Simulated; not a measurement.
# Ti: a changed input and its effect

System: Ti (P6₃/mmc, 2 atoms in the cell).
Method of the first run: DFT, PBEsol, plane waves, PAW, no spin polarisation.

The structure derives from an entry of the Crystallography Open Database. Text and figures count atoms from 1; the logs count them from 0 in places.

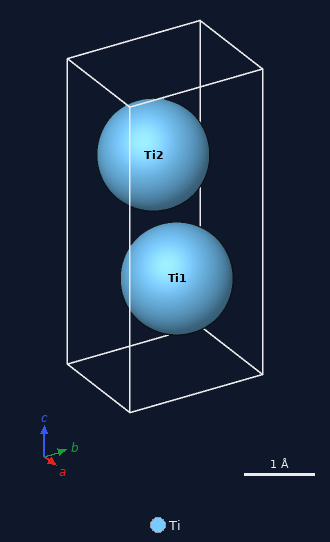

Figure 1. The input geometry (spheres-only view of the cell of the calculation, seen slightly off an axis; atoms are numbered from 1 in the order of the input).

### Input, the first run
```yaml
crystal:
  lattice:
    - [2.8827179556, 0.0, 0.0]
    - [-1.4413589778, 2.4965069815, 0.0]
    - [0.0, 0.0, 4.5711576069]
  atoms:
    - { symbol: Ti, position: [0.3333333333, 0.6666666667, 0.25] }
    - { symbol: Ti, position: [0.6666666667, 0.3333333333, 0.75] }
basis:
  ecutwfc: 420
kpoints:
  mp_grid: { grid: [18, 18, 10], shift: [0.5, 0.5, 0.5] }
hamiltonian:
  xc: pbesol
scf:
  occupations: { method: tetrahedron_uncorrected }
  mixing: { algorithm: msr1, beta: 0.3, ndim: 8 }
output:
  forces: true
  eigenvalues: true
  stress: true
relax:
  adjacent_minimum: "off"
  f_tol: 0.001
  max_steps: 60
  cell: { stress_tol: 0.01, fix: [volume] }
```

Launched with:
```bash
dft run input.yaml --threads 1 --pin off --max-ram 3072MiB --backend cpu --events-out ev --progress --plain --runs-dir out
```

Hardware: 1 thread of Intel Xeon (Granite Rapids), 192 GiB of memory available, shared host.

### Output, shortened to warnings, some set-up lines, iterations and results (the first run)
```
Warning: relax: with tetrahedron occupations the Hellmann–Feynman forces and the energy need not agree along the walk (scf.occupations.method in the input reference, under Limitations); prefer a smearing scheme for the relaxation and re-run the relaxed geometry with tetrahedron occupations for the final energies/DOS
Warning: crystal.symmetry: narrowed to the stabiliser of the k-point mesh — unitary ops 24 → 8; excluded 16 operations that carry a point of the 18×18×10 mesh (shift [0.5, 0.5, 0.5]) off the mesh (the run samples exactly the mesh kpoints.mp_grid names, as under crystal.symmetry.detect: false, and its converged state has the mesh's symmetry, not the crystal's; ε∞, the Born charges and the force …
Basis set: ecut = 420 eV, 627 PW (Γ), exchange–correlation on 40×40×64 points (8 copies of the dense FFT grid, shifted against one another)
Symmetry: 8 space group operations
k-points: 450 of 3240
Initial density: superposition of atomic densities (neutral atoms: chi_scale 0, normalization atom), corrected by the library's trained network
[...]
SCF iter   1: F=—  HF=-4947.786717 eV  |F-HF|=—  |Δ(HF+E_count)|=         —  Δρ=8.63e-3  dr2=1.84e-2  ethr=1.77e-3  ⟨swp⟩=4.2  Hψ=29032  notcnv=0
SCF iter   2: F=—  HF=-4947.782238 eV  |F-HF|=—  |Δ(HF+E_count)|=   4.48e-3  Δρ=5.27e-3  dr2=6.62e-3  ethr=7.65e-5  ⟨swp⟩=2.0  Hψ=12458  notcnv=0  defer=19
SCF iter   3: F=—  HF=-4947.780226 eV  |F-HF|=—  |Δ(HF+E_count)|=   2.01e-3  Δρ=8.04e-4  dr2=6.55e-5  ethr=2.76e-5  ⟨swp⟩=3.1  Hψ=14378  notcnv=0  defer=19
SCF iter   4: F=—  HF=-4947.780213 eV  |F-HF|=—  |Δ(HF+E_count)|=   1.28e-5  Δρ=1.09e-4  dr2=1.90e-6  ethr=2.73e-7  ⟨swp⟩=3.1  Hψ=13587  notcnv=0  defer=19
SCF iter   5: F=-4947.780214 eV  HF=-4947.780214 eV  |F-HF|=7.60e-8  |Δ(HF+E_count)|=   1.08e-6  Δρ=3.01e-5  dr2=8.59e-8  ethr=7.92e-9  ⟨swp⟩=3.2  Hψ=14332  notcnv=0  defer=19
[... 9 lines ...]
SCF iter   2: F=—  HF=-4947.780223 eV  |F-HF|=—  |Δ(HF+E_count)|=   3.01e-5  Δρ=1.85e-6  dr2=2.34e-10  ethr=7.23e-12  ⟨swp⟩=2.1  Hψ=13997  notcnv=0
SCF iter   3: F=—  HF=-4947.780223 eV  |F-HF|=—  |Δ(HF+E_count)|=  1.39e-10  Δρ=9.59e-7  dr2=5.39e-11  ethr=9.76e-13 (applied; sched 1.00e-12)  ⟨swp⟩=2.3  Hψ=10167  notcnv=0
SCF iter   4: F=-4947.780223 eV  HF=-4947.780223 eV  |F-HF|=2.73e-12  |Δ(HF+E_count)|=  6.55e-11  Δρ=6.22e-8  dr2=2.83e-13  ethr=1.00e-12  ⟨swp⟩=3.0  Hψ=29237  notcnv=0
SCF 3 converged in 4 iterations: F = -4947.780223 eV  dr2 = 2.83e-13
relax step   3: F+E_penalty+E_count = -4947.78022307 eV  Δ(F+E_penalty+E_count) = +4.921e-8 eV  max|allowed force component| = 1.495e-4 eV/Å  Δτ_max = 0.0000 Å  P = +2.078 …
basis re-selected at this cell: Δ(F+E_penalty+E_count) = +4.921e-8 eV, ΔP = +0.000 GPa vs the last step (what re-selecting the basis moved, of the pressure what is left beyond the Pulay correction that the steps carried, after the strain that the cell walked since its last selection, with what the …
SCF converged after 4 iterations
Free energy (F): -4947.780223 eV
Harris-Foulkes:  -4947.780223 eV  (|F-HF|=2.73e-12)
Internal energy: -4947.780217 eV  (E = F + TS)
E sigma→0 (E₀):  -4947.780223 eV
Entropy (-TS):   -0.000007 eV (-0.003 meV/atom)
Fermi energy:    14.152263 eV
--- Per-component energies (eV) ---
  E_band       = -293.235023
  E_kinetic    = 547.055794
  E_local      = -1566.422959  (includes V_loc(G=0)·N_el)
  E_nonlocal   = 18.855144
  E_hartree    = 646.412731
  E_xc         = -194.193722
  E_vxc        = -244.067017  (∫ρ·V_xc dr)
  E_paw        = -2045.261616  (= ΣΔE_a)
  E_vpaw       = -341.481674  (= ΣTr[D̂ρ^β])
  E_aug_tail   = 0.000217  (compensation charges beyond the density's cutoff)
  E_ewald      = -2354.504576
  E_core_change = 0.278769  (= ΣΔE_core)
  E_smearing   = -0.000007  (= −TS)
  E_closure    = -0.000000  (closes the sum)
  Σ components = -4947.780223   (vs F -4947.780223, Δ=0.00e0)
--- Forces (eV/Å), atoms counted from 1 ---
  atom   1  Ti     0.00014955    -0.00008634    -0.00000000
  atom   2  Ti    -0.00014955     0.00008634     0.00000000
  max |Σ_I F_I| component: 2.78e-17 eV/Å
--- Stress (GPa, compression-positive) ---
        2.080687       0.002426       0.000000
        0.002426       2.083488      -0.000000
        0.000000      -0.000000       2.069504
  P = ⅓ Tr σ = 2.0779 GPa (20.779 kbar)
--- Relaxed structure (2 steps of the walk, 2 accepted, 1 SCFs on fresh bases) ---
  F+E_penalty+E_count = -4947.78022307 eV   max|allowed force component| = 1.495e-4 eV/Å   (the final SCF, on the basis selected at the relaxed cell)
  cell:  # Å, volume = 32.8974 Å³
    - [2.88373569602496, -0.0001513668136721259, -8.402546085148533e-21]
    - [-1.44199893551841, 2.497312687150779, -4.471105052121196e-20]
    - [-1.3324009856671098e-20, -8.955950918095722e-20, 4.568208522897675]
  atoms:
    - { symbol: Ti, position: [0.3333255041003005, 0.6666744958996995, 0.25] }
    - { symbol: Ti, position: [0.6666744958996994, 0.3333255041003005, 0.7499999999999999] }
```

The input of the second run differs as follows (lines with − go, lines with + come):
```diff
-  mp_grid: { grid: [18, 18, 10], shift: [0.5, 0.5, 0.5] }
+  mp_grid: { grid: [18, 18, 10] }
-  occupations: { method: tetrahedron_uncorrected }
-  mixing: { algorithm: msr1, beta: 0.3, ndim: 8 }
+  occupations: { method: fermi_dirac, width: 0.15 }
```

How does the second run compare with the first run?

The energy of the second run (smearing taken to zero) is 1.1 meV per atom lower, the joint effect of these numerical settings. The pressure goes from 2.08 to 2.45 GPa. The SCF takes 21 iterations over all geometry steps against 13. The irreducible k-points go from 450 to 222.

### Output, shortened to warnings, some set-up lines, iterations and results (the second run)
```
Basis set: ecut = 420 eV, 627 PW (Γ), exchange–correlation on 40×40×64 points (8 copies of the dense FFT grid, shifted against one another)
Symmetry: 24 space group operations
k-points: 222 of 3240
Initial density: superposition of atomic densities (neutral atoms: chi_scale 0, normalization atom), corrected by the library's trained network
[...]
SCF iter   1: F=—  HF=-4947.876072 eV  |F-HF|=—  |Δ(HF+E_count)|=         —  Δρ=7.09e-3  dr2=1.27e-2  ethr=1.77e-3  ⟨swp⟩=4.1  Hψ=15407  notcnv=0
SCF iter   2: F=—  HF=-4947.872422 eV  |F-HF|=—  |Δ(HF+E_count)|=   3.65e-3  Δρ=3.24e-3  dr2=2.76e-3  ethr=5.31e-5  ⟨swp⟩=1.1  Hψ=5590  notcnv=0
SCF iter   3: F=—  HF=-4947.871669 eV  |F-HF|=—  |Δ(HF+E_count)|=   7.52e-4  Δρ=2.77e-4  dr2=1.01e-5  ethr=1.15e-5  ⟨swp⟩=2.9  Hψ=7148  notcnv=0
SCF iter   4: F=—  HF=-4947.871643 eV  |F-HF|=—  |Δ(HF+E_count)|=   2.63e-5  Δρ=3.34e-5  dr2=1.68e-7  ethr=4.22e-8  ⟨swp⟩=2.8  Hψ=7395  notcnv=0
SCF iter   5: F=-4947.871643 eV  HF=-4947.871643 eV  |F-HF|=3.20e-9  |Δ(HF+E_count)|=   2.31e-7  Δρ=4.75e-6  dr2=4.59e-9  ethr=7.00e-10  ⟨swp⟩=2.9  Hψ=7283  notcnv=0
[... 17 lines ...]
SCF iter   6: F=-4947.871645 eV  HF=-4947.871645 eV  |F-HF|=0.00e0  |Δ(HF+E_count)|=  1.82e-12  Δρ=2.03e-9  dr2=4.90e-16  ethr=3.33e-15 (applied; sched 1.00e-12)  ⟨swp⟩=1.0  …
SCF iter   7: F=-4947.871645 eV  HF=-4947.871645 eV  |F-HF|=9.09e-13  |Δ(HF+E_count)|=  1.82e-12  Δρ=1.19e-9  dr2=1.56e-16  ethr=3.33e-15 (applied; sched 1.00e-12)  ⟨swp⟩=1.0 …
SCF iter   8: F=-4947.871645 eV  HF=-4947.871645 eV  |F-HF|=9.09e-13  |Δ(HF+E_count)|=  9.09e-13  Δρ=5.42e-10  dr2=3.38e-17  ethr=1.00e-12  ⟨swp⟩=1.0  Hψ=8436  notcnv=0
SCF 3 converged in 8 iterations: F = -4947.871645 eV  dr2 = 3.38e-17
relax step   3: F+E_penalty+E_count = -4947.87164547 eV  Δ(F+E_penalty+E_count) = -2.923e-7 eV  max|allowed force component| = 6.939e-16 eV/Å  Δτ_max = 0.0000 Å  P = +2.452 …
basis re-selected at this cell: Δ(F+E_penalty+E_count) = -2.923e-7 eV, ΔP = -0.000 GPa vs the last step (what re-selecting the basis moved, of the pressure what is left beyond the Pulay correction that the steps carried, after the strain that the cell walked since its last selection, with what the …
SCF converged after 8 iterations
Free energy (F): -4947.871645 eV
Harris-Foulkes:  -4947.871645 eV  (|F-HF|=9.09e-13)
Internal energy: -4947.693180 eV  (E = F + TS)
E sigma→0 (E₀):  -4947.782413 eV
Entropy (-TS):   -0.178466 eV (-89.233 meV/atom)
Fermi energy:    14.085902 eV
--- Per-component energies (eV) ---
  E_band       = -292.812789
  E_kinetic    = 547.217501
  E_local      = -1566.899826  (includes V_loc(G=0)·N_el)
  E_nonlocal   = 19.004634
  E_hartree    = 646.760314
  E_xc         = -194.180774
  E_vxc        = -244.051002  (∫ρ·V_xc dr)
  E_paw        = -2045.341542  (= ΣΔE_a)
  E_vpaw       = -341.604942  (= ΣTr[D̂ρ^β])
  E_aug_tail   = 0.000218  (compensation charges beyond the density's cutoff)
  E_ewald      = -2354.532473
  E_core_change = 0.278769  (= ΣΔE_core)
  E_smearing   = -0.178466  (= −TS)
  E_closure    = 0.000000  (closes the sum)
  Σ components = -4947.871645   (vs F -4947.871645, Δ=0.00e0)
--- Forces (eV/Å), atoms counted from 1 ---
  atom   1  Ti     0.00000000     0.00000000     0.00000000
  atom   2  Ti    -0.00000000    -0.00000000     0.00000000
  max |Σ_I F_I| component: 5.55e-17 eV/Å
--- Stress (GPa, compression-positive) ---
        2.449360       0.000000       0.000000
        0.000000       2.449360       0.000000
        0.000000       0.000000       2.457667
  P = ⅓ Tr σ = 2.4521 GPa (24.521 kbar)
--- Relaxed structure (2 steps of the walk, 2 accepted, 1 SCFs on fresh bases) ---
  F+E_penalty+E_count = -4947.87164547 eV   max|allowed force component| = 6.939e-16 eV/Å   (the final SCF, on the basis selected at the relaxed cell)
  cell:  # Å, volume = 32.8974 Å³
    - [2.882282540915738, 0.0, 0.0]
    - [-1.441141270457869, 2.49612990131739, 6.97843906764975e-21]
    - [0.0, 1.2777670987821483e-20, 4.572538803550678]
  atoms:
    - { symbol: Ti, position: [0.33333333333333337, 0.6666666666666667, 0.25] }
    - { symbol: Ti, position: [0.6666666666666667, 0.33333333333333337, 0.7500000000000001] }
```

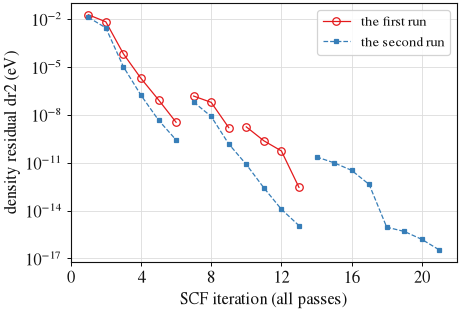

Figure 2. Convergence of the two runs: density residual dr2 against the SCF iteration. A break in a curve parts two SCF passes. The first run takes 13 iterations in all, and the second run takes 21.

### The two runs side by side

| quantity | the first run | the second run |
| --- | --- | --- |
| outcome | converged | converged |
| free energy per atom (eV) | −2473.8901 | −2473.9358 |
| energy per atom, smearing taken to zero (eV) | −2473.8901 | −2473.8912 |
| gap on the mesh (eV) | 0.00 | 0.00 |
| pressure (GPa) | 2.08 | 2.45 |
| largest force (eV/Å) | 0.000 | 0.000 |
| SCF iterations | 13 | 21 |
| irreducible k-points | 450 | 222 |
| wall time (shared host) | 15 s | 11 s |

For both runs: Results are sensitive to the k-point mesh. For the first run: Warnings: the k-point mesh lowers the symmetry that the run can use.
